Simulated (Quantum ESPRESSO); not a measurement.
Run report: CoO, geometry relaxation (part 1 of 2)

System: CoO (Cm, 2 atoms in the cell).
Method: Kohn-Sham DFT of a periodic cell, PBEsol, GBRV 1.5 PBEsol, spin-polarised (Quantum ESPRESSO 7.5).

The structure derives from a Materials Project entry.

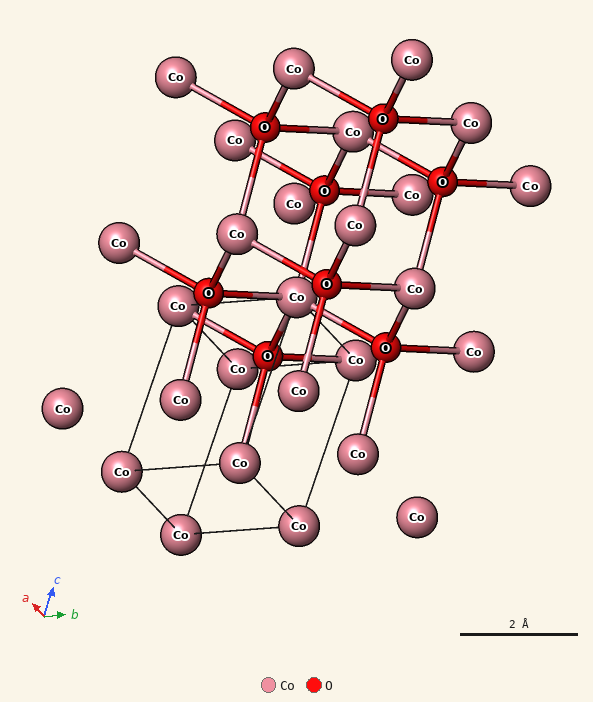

*The structure as given in the input (ball-and-stick view of the reduced cell, repeated 2 × 2 × 2, seen at an oblique angle). An atom can appear more than once, as a periodic image.*

Near neighbours in the periodic cell (some may lie outside the picture): Co has 4 O at 1.91 to 1.98 Å; O has 4 Co at 1.91 to 1.98 Å.

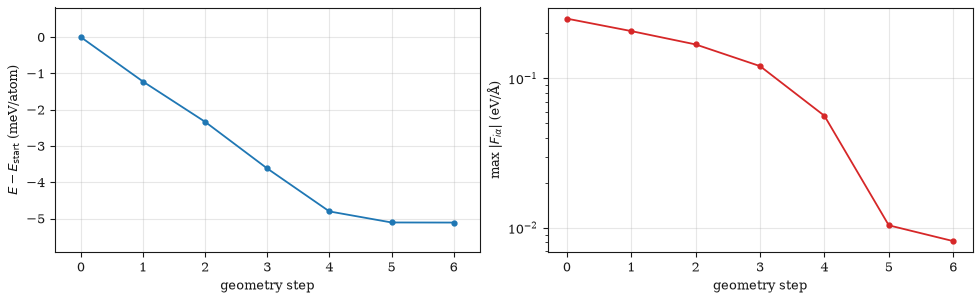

*Progress of the relaxation, step by step (steps are counted from 0).*

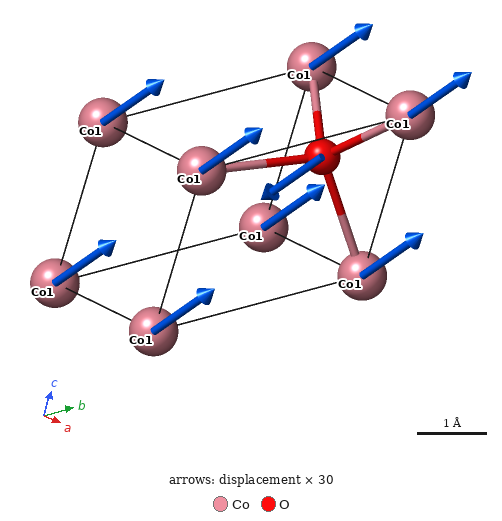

*The starting structure with the displacements as blue arrows, magnified 30 times (ball-and-stick view of the reduced cell, seen slightly off an axis).*

The largest moves, 0.043 Å, are those of Co1 and O2. By element the largest moves are Co 0.043 Å, O 0.043 Å. The lattice vectors keep their values. Distances before and after: Co1–O2 1.909 → 1.994 Å. Among the angles that change: O2–Co1–O2 109.6° → 106.5°, Co1–O2–Co1 109.6° → 106.5°, O2–Co1–O2 109.9° → 112.9°. The space group stays Cm (No. 8). The energy falls by 5.1 meV per atom in 6 geometry steps. The largest force component goes from 0.25 to 0.0082 eV/Å. (Atoms are counted from 1 in the order of the input.)

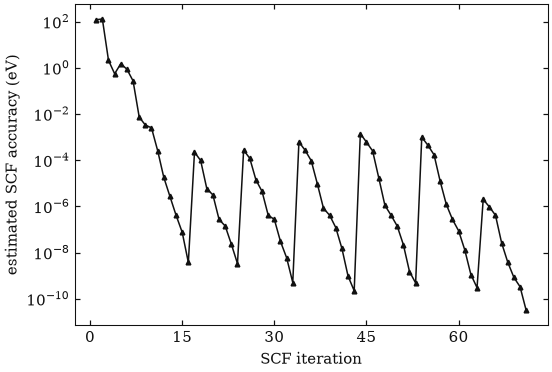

*Convergence of the self-consistent field: estimated SCF accuracy against the iteration.*

The field takes 71 iterations in all.

The input and output of the run follow.

Input file:
```
&CONTROL
  calculation = 'relax'
  prefix = 'pwscf'
  outdir = './tmp'
  pseudo_dir = './pseudo'
  tprnfor = .true.
  tstress = .true.
  disk_io = 'low'
  nstep = 40
  forc_conv_thr = 0.0004
  etot_conv_thr = 1d-05
/
&SYSTEM
  ibrav = 0
  A = 3.17193678
  nat = 2
  ntyp = 2
  ecutwfc = 56
  ecutrho = 448
  nbnd = 21
  occupations = 'smearing'
  smearing = 'fd'
  degauss = 0.00367493
  nspin = 2
  starting_magnetization(1) = 0.1176
  starting_magnetization(2) = 0
/
&ELECTRONS
  conv_thr = 4d-10
  electron_maxstep = 120
  mixing_beta = 0.3
/
&IONS
  ion_dynamics = 'bfgs'
/
ATOMIC_SPECIES
Co    58.9332 co_pbesol_v1.2.uspp.F.UPF
O     15.9990 o_pbesol_v1.2.uspp.F.UPF
CELL_PARAMETERS alat
   0.5101747457    0.2916331948    0.8091179202
  -0.5101747457    0.2916331948    0.8091179202
   0.0000000000   -0.5832663896    0.8091179202
ATOMIC_POSITIONS alat
Co     0.0000000000    0.0000000000    2.4248737817
O      0.0000000000    0.0000000000    1.8229937214
K_POINTS automatic
6 6 6 0 0 0
```

Launch command:
```bash
OMP_NUM_THREADS=1 mpirun -n 2 pw.x -nk 2 -in pw.in > pw.out
```

Log:
```
This program is part of the open-source Quantum ESPRESSO suite
     for quantum simulation of materials; please cite
         "P. Giannozzi et al., J. Phys.:Condens. Matter 21 395502 (2009);
         "P. Giannozzi et al., J. Phys.:Condens. Matter 29 465901 (2017);
         "P. Giannozzi et al., J. Chem. Phys. 152 154105 (2020);
          URL
     in publications or presentations arising from this work. More details at

     Message from routine setup:
     using ibrav=0 with symmetry is DISCOURAGED, use correct ibrav instead

     K-points division:     npool     =       2
     Subspace diagonalization in iterative solution of the eigenvalue problem:
     a serial algorithm will be used

     G-vector sticks info
     --------------------
     sticks:   dense  smooth     PW     G-vecs:    dense   smooth      PW
     Sum        1127     567    185                24921     8827    1633

     Using Slab Decomposition

     bravais-lattice index     =            0
     lattice parameter (alat)  =       5.9941  a.u.
     unit-cell volume          =     155.5569 (a.u.)^3
     number of atoms/cell      =            2
     number of atomic types    =            2
     number of electrons       =        23.00
     number of Kohn-Sham states=           21
     kinetic-energy cutoff     =      56.0000  Ry
     charge density cutoff     =     448.0000  Ry
     scf convergence threshold =      4.0E-10
     mixing beta               =       0.3000
     number of iterations used =            8  plain     mixing
     energy convergence thresh.=      1.0E-05
     force convergence thresh. =      4.0E-04
     Exchange-correlation= SLA  PW   PSX  PSC
                           (   1   4  10   8   0   0   0)
     nstep                     =           40

     celldm(1)=   5.994092  celldm(2)=   0.000000  celldm(3)=   0.000000
     celldm(4)=   0.000000  celldm(5)=   0.000000  celldm(6)=   0.000000

     crystal axes: (cart. coord. in units of alat)
               a(1) = (   0.510175   0.291633   0.809118 )
               a(2) = (  -0.510175   0.291633   0.809118 )
               a(3) = (   0.000000  -0.583266   0.809118 )

     reciprocal axes: (cart. coord. in units 2 pi/alat)
               b(1) = (  0.980056  0.571494  0.411971 )
               b(2) = ( -0.980056  0.571494  0.411971 )
               b(3) = (  0.000000 -1.142988  0.411971 )

     PseudoPot. # 1 for Co read from file:
     co_pbesol_v1.2.uspp.F.UPF
     Pseudo is Ultrasoft + core correction, Zval = 17.0
     Generated by new atomic code, or converted to UPF format
     Using radial grid of  863 points,  6 beta functions with:
                l(1) =   0
                l(2) =   0
                l(3) =   1
                l(4) =   1
                l(5) =   2
                l(6) =   2
     Q(r) pseudized with  8 coefficients,  rinner =    1.200   1.200   1.200
                                                       1.200   1.200

     PseudoPot. # 2 for O  read from file:
     o_pbesol_v1.2.uspp.F.UPF
     Pseudo is Ultrasoft + core correction, Zval =  6.0
     Generated by new atomic code, or converted to UPF format
     Using radial grid of  737 points,  5 beta functions with:
                l(1) =   0
                l(2) =   0
                l(3) =   1
                l(4) =   1
                l(5) =   2
     Q(r) pseudized with  8 coefficients,  rinner =    0.900   0.900   0.900
                                                       0.900   0.900

     atomic species   valence    mass     pseudopotential
     Co               17.00    58.93320     Co( 1.00)
     O                 6.00    15.99900     O ( 1.00)

     Starting magnetic structure
     atomic species   magnetization
     Co              0.118
     O               0.000

      2 Sym. Ops. (no inversion) found

   Cartesian axes

     site n.     atom                  positions (alat units)
         1        Co     tau(   1) = (   0.0000000   0.0000000   2.4248738  )
         2        O      tau(   2) = (   0.0000000   0.0000000   1.8229937  )

     number of k points=    68  Fermi-Dirac smearing, width (Ry)=  0.0037
                       cart. coord. in units 2pi/alat
        k(    1) = (   0.0000000   0.0000000   0.0000000), wk =   0.0046296
        k(    2) = (   0.0000000  -0.1904981   0.0686619), wk =   0.0092593
        k(    3) = (   0.0000000  -0.3809961   0.1373238), wk =   0.0092593
        k(    4) = (   0.0000000   0.5714942  -0.2059856), wk =   0.0046296
        k(    5) = (  -0.1633427   0.0952490   0.0686619), wk =   0.0185185
        k(    6) = (  -0.1633427  -0.0952490   0.1373238), wk =   0.0185185
        k(    7) = (  -0.1633427  -0.2857471   0.2059856), wk =   0.0185185
        k(    8) = (  -0.1633427   0.6667432  -0.1373238), wk =   0.0185185
        k(    9) = (  -0.1633427   0.4762451  -0.0686619), wk =   0.0185185
        k(   10) = (  -0.1633427   0.2857471   0.0000000), wk =   0.0185185
        k(   11) = (  -0.3266855   0.1904981   0.1373238), wk =   0.0185185
        k(   12) = (  -0.3266855   0.0000000   0.2059856), wk =   0.0185185
        k(   13) = (  -0.3266855  -0.1904981   0.2746475), wk =   0.0185185
        k(   14) = (  -0.3266855   0.7619922  -0.0686619), wk =   0.0185185
        k(   15) = (  -0.3266855   0.5714942  -0.0000000), wk =   0.0185185
        k(   16) = (  -0.3266855   0.3809961   0.0686619), wk =   0.0185185
        k(   17) = (   0.4900282  -0.2857471  -0.2059856), wk =   0.0092593
        k(   18) = (   0.4900282  -0.4762451  -0.1373238), wk =   0.0185185
        k(   19) = (   0.4900282  -0.6667432  -0.0686619), wk =   0.0185185
        k(   20) = (   0.4900282   0.2857471  -0.4119713), wk =   0.0092593
        k(   21) = (   0.0000000   0.1904981   0.1373238), wk =   0.0092593
        k(   22) = (   0.0000000   0.0000000   0.2059856), wk =   0.0092593
        k(   23) = (   0.0000000  -0.1904981   0.2746475), wk =   0.0092593
        k(   24) = (   0.0000000   0.7619922  -0.0686619), wk =   0.0092593
        k(   25) = (   0.0000000   0.5714942  -0.0000000), wk =   0.0092593
        k(   26) = (   0.0000000   0.3809961   0.0686619), wk =   0.0092593
        k(   27) = (  -0.1633427   0.2857471   0.2059856), wk =   0.0185185
        k(   28) = (  -0.1633427   0.0952490   0.2746475), wk =   0.0185185
        k(   29) = (  -0.1633427  -0.0952490   0.3433094), wk =   0.0185185
        k(   30) = (  -0.1633427   0.8572412   0.0000000), wk =   0.0185185
        k(   31) = (  -0.1633427   0.6667432   0.0686619), wk =   0.0185185
        k(   32) = (  -0.1633427   0.4762451   0.1373238), wk =   0.0185185
        k(   33) = (   0.6533709  -0.1904981  -0.1373238), wk =   0.0185185
        k(   34) = (   0.6533709  -0.3809961  -0.0686619), wk =   0.0185185
        k(   35) = (   0.6533709  -0.5714942   0.0000000), wk =   0.0185185
        k(   36) = (   0.6533709   0.3809961  -0.3433094), wk =   0.0185185
        k(   37) = (   0.6533709   0.1904981  -0.2746475), wk =   0.0185185
        k(   38) = (   0.6533709  -0.0000000  -0.2059856), wk =   0.0185185
        k(   39) = (   0.4900282  -0.0952490  -0.0686619), wk =   0.0185185
        k(   40) = (   0.4900282  -0.2857471  -0.0000000), wk =   0.0185185
        k(   41) = (   0.4900282  -0.4762451   0.0686619), wk =   0.0185185
        k(   42) = (   0.4900282   0.4762451  -0.2746475), wk =   0.0185185
        k(   43) = (   0.4900282   0.2857471  -0.2059856), wk =   0.0185185
        k(   44) = (   0.4900282   0.0952490  -0.1373238), wk =   0.0185185
        k(   45) = (   0.3266855   0.0000000   0.0000000), wk =   0.0092593
        k(   46) = (   0.3266855  -0.1904981   0.0686619), wk =   0.0185185
        k(   47) = (   0.3266855  -0.3809961   0.1373238), wk =   0.0185185
        k(   48) = (   0.3266855   0.5714942  -0.2059856), wk =   0.0092593
        k(   49) = (   0.0000000   0.3809961   0.2746475), wk =   0.0092593
        k(   50) = (   0.0000000   0.1904981   0.3433094), wk =   0.0092593
        k(   51) = (   0.0000000   0.0000000   0.4119713), wk =   0.0092593
        k(   52) = (   0.0000000   0.9524903   0.0686619), wk =   0.0092593
        k(   53) = (   0.0000000   0.7619922   0.1373238), wk =   0.0092593
        k(   54) = (   0.0000000   0.5714942   0.2059856), wk =   0.0092593
        k(   55) = (   0.8167136  -0.0952490  -0.0686619), wk =   0.0185185
        k(   56) = (   0.8167136  -0.2857471  -0.0000000), wk =   0.0185185
        k(   57) = (   0.8167136  -0.4762451   0.0686619), wk =   0.0185185
        k(   58) = (   0.8167136   0.4762451  -0.2746475), wk =   0.0185185
        k(   59) = (   0.8167136   0.2857471  -0.2059856), wk =   0.0185185
        k(   60) = (   0.8167136   0.0952490  -0.1373238), wk =   0.0185185
        k(   61) = (   0.6533709  -0.0000000  -0.0000000), wk =   0.0092593
        k(   62) = (   0.6533709  -0.1904981   0.0686619), wk =   0.0185185
        k(   63) = (   0.6533709  -0.3809961   0.1373238), wk =   0.0185185
        k(   64) = (   0.6533709   0.5714942  -0.2059856), wk =   0.0092593
        k(   65) = (   0.0000000  -0.5714942  -0.4119713), wk =   0.0046296
        k(   66) = (   0.0000000  -0.7619922  -0.3433094), wk =   0.0092593
        k(   67) = (   0.0000000  -0.9524903  -0.2746475), wk =   0.0092593
        k(   68) = (   0.0000000   0.0000000  -0.6179569), wk =   0.0046296

     Dense  grid:    24921 G-vectors     FFT dimensions: (  45,  45,  45)

     Smooth grid:     8827 G-vectors     FFT dimensions: (  30,  30,  30)

     Check: negative core charge=   -0.000023
     Generating pointlists ...
     new r_m :   0.2483 (alat units)  1.4882 (a.u.) for type    1
     new r_m :   0.2483 (alat units)  1.4882 (a.u.) for type    2

     Initial potential from superposition of free atoms

     starting charge      22.0000, renormalised to      23.0000
     Starting wfcs are   17 randomized atomic wfcs +    4 random wfcs

     Self-consistent Calculation

     iteration #  1     ecut=    56.00 Ry     beta= 0.30
     Davidson diagonalization with overlap
     ethr =  1.00E-02,  avg # of iterations =  5.9

     total energy              =    -327.72066458 Ry
     estimated scf accuracy    <       8.53094562 Ry

     total magnetization       =     2.18 Bohr mag/cell
     absolute magnetization    =     2.24 Bohr mag/cell

     iteration #  2     ecut=    56.00 Ry     beta= 0.30
     Davidson diagonalization with overlap
     ethr =  1.00E-02,  avg # of iterations =  2.0

     total energy              =    -329.25326963 Ry
     estimated scf accuracy    <       9.48038138 Ry

     total magnetization       =     0.16 Bohr mag/cell
     absolute magnetization    =     0.22 Bohr mag/cell

     iteration #  3     ecut=    56.00 Ry     beta= 0.30
     Davidson diagonalization with overlap
     ethr =  1.00E-02,  avg # of iterations =  1.8

     total energy              =    -330.43547499 Ry
     estimated scf accuracy    <       0.15254591 Ry

     total magnetization       =     2.50 Bohr mag/cell
     absolute magnetization    =     2.50 Bohr mag/cell

     iteration #  4     ecut=    56.00 Ry     beta= 0.30
     Davidson diagonalization with overlap
     ethr =  6.63E-04,  avg # of iterations =  1.1

     total energy              =    -330.44692106 Ry
     estimated scf accuracy    <       0.04032949 Ry

     total magnetization       =     2.42 Bohr mag/cell
     absolute magnetization    =     2.42 Bohr mag/cell
```

The PBEsol relaxation behind this (2 atoms in its input) took 2.9 min of wall time on 2 MPI ranks of Arm Neoverse V2. The host was shared, so the time is rough.
